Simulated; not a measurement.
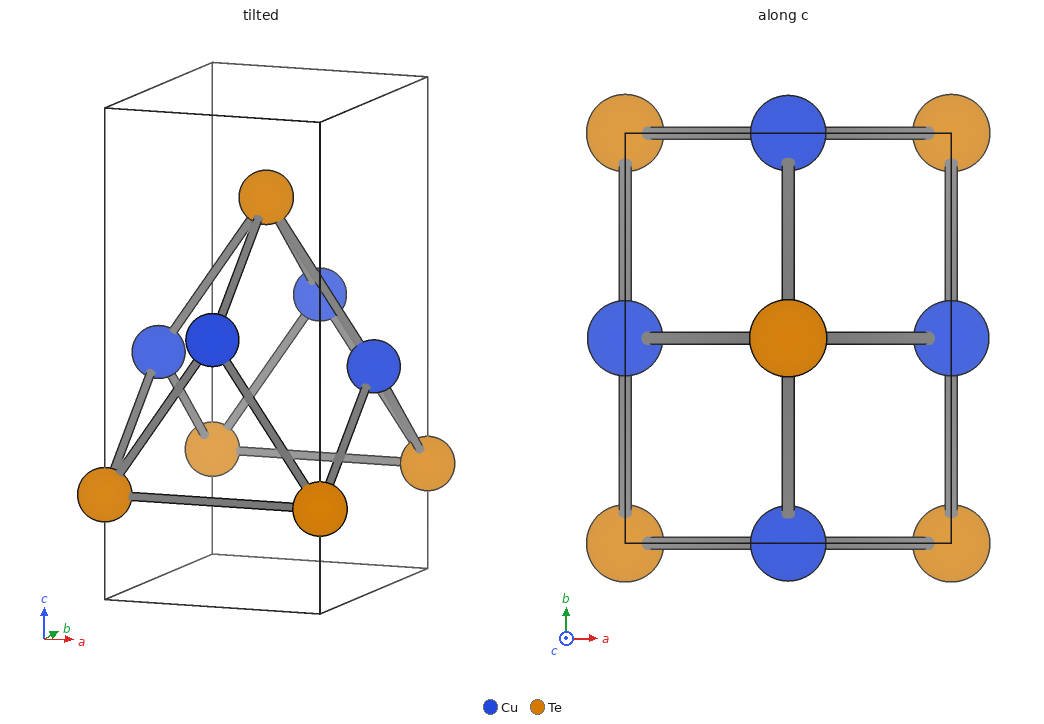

An orthographic ball-and-stick view of the structure, slightly off an axis and along the c axis. The frame is the conventional unit cell; atoms at its boundary are shown with their periodic copies.

CuTe, space group Pmmn (No. 59), a = 3.157 Å, b = 3.972 Å, c = 6.800 Å, α = 90.00°, β = 90.00°, γ = 90.00°. It goes back to a structure as deposited in the Crystallography Open Database. Earlier steps of the study may have refined or changed the cell and positions. It went into a calculation with the program.

This one geometry was computed with an electronic-structure code (DFT, plane waves, PAW) at four levels of theory: r2SCAN, PBE+D3(BJ), PBE+D3(BJ) with spin-orbit coupling and LDA.

Question: Which level gives the highest pressure at this volume, and what does that say about its equilibrium volume?

Answer: Highest: r2SCAN (2.1 GPa), which points to the largest equilibrium volume. Lowest, with the smallest volume: LDA (-3.0 GPa). Levels within 0.5 GPa of each other can't be told apart.

Question: How does the band gap change with the level of theory?

Answer: All levels give a metal.

Question: Collect the results in a table.

Answer:
| level | cutoff (eV) | k-mesh of the run's cell | gap (eV) | pressure (GPa) |
| --- | --- | --- | --- | --- |
| r2SCAN | 500 | 14×10×6 | metal | 2.1 |
| PBE+D3(BJ) | 420 | 14×10×6 | metal | 0.0 |
| PBE+D3(BJ) with spin-orbit coupling | 420 | 14×10×6 | metal | 0.2 |
| LDA | 420 | 14×10×6 | metal | -3.0 |

Gaps are taken on the k-mesh, the band path or extra points of each run.

Wall time of the runs with 4 atoms in the input: PBE+D3(BJ) single point, 2.8 min; LDA single point, 2.9 min; r2SCAN single point, 5.1 min; PBE+D3(BJ) single point with spin-orbit coupling, 12 min. They ran on one thread of Arm Neoverse V1. Launch command: `dft run input.yaml --threads 1 --pin off --max-ram 2560MiB --backend cpu --events-out ev --progress --plain --runs-dir out`. The times give a sense of scale, and aren't a controlled comparison. The hosts were shared, and the program was a development build.
